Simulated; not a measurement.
System: cubic perovskite-type BaZrO₃, space group Pm-3m, 5 atoms in the cell.

Space group Pm-3m (No. 221). a = 4.191 Å, b = 4.191 Å, c = 4.191 Å, α = 90.00°, β = 90.00°, γ = 90.00°
```
atom  site  symmetry       x       y       z
  Ba    1a      m-3m  0.0000  0.0000  0.0000
  Zr    1b      m-3m  0.5000  0.5000  0.5000
   O    3c    4/mm.m  0.5000  0.5000  0.0000
```

Level of theory: r2SCAN, built-in PAW, no spin polarisation, no spin-orbit coupling, 6×6×6 k mesh, 500 eV cutoff, Fermi-Dirac smearing of 0.05 eV.

What will the band structure and density of states look like? The path is Γ–X–M–Γ–R–X|M–R.

The bands leave a gap. The gap along this path is 3.76 eV and indirect, from the valence-band top at R to the conduction-band bottom at Γ; the smallest direct gap is 3.97 eV, at Γ. At M the top valence band lies only 0.05 eV lower. Three bands meet at the valence-band top at R: it is triply degenerate (spin aside). The top valence band spans 0.9 eV and the lowest conduction band 3.0 eV. The direct gaps are 6.70 eV at R, 3.97 eV at Γ and 6.28 eV at M.

The PAW data sets were made with another functional. LDA, GGA and most meta-GGA functionals understate gaps.

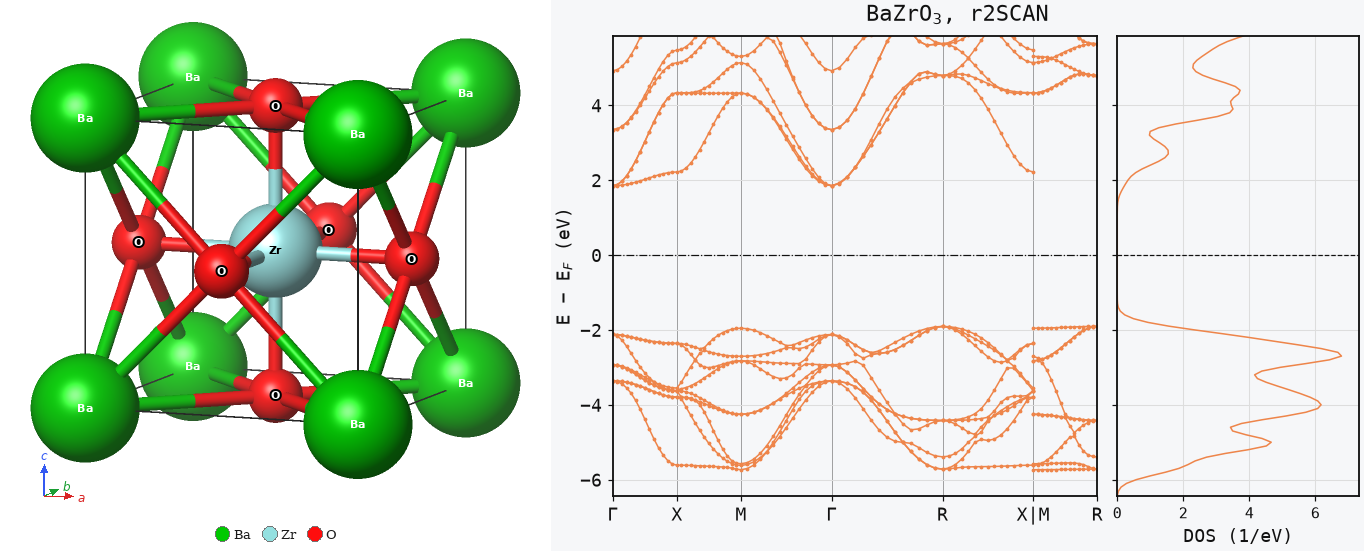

Band structure and density of states, beside the structure. Energies are counted from the Fermi level. The DOS curve is built from the levels of the k mesh with Gaussians 0.55 eV wide, which also blur the band edges; ripples of that width can come from the mesh.

Run time: a run of the r2SCAN band structure behind this (5 atoms in its input) needed 2.9 s of wall time on 2 threads of AMD EPYC 9R45 (Zen 5), with a peak memory of 0.58 GiB. Launch command: `dft run input.yaml --threads 2 --pin off --max-ram 5632MiB --backend cpu --events-out ev --progress --plain --runs-dir out`. The host was shared, so the time is rough. The program was a development build.
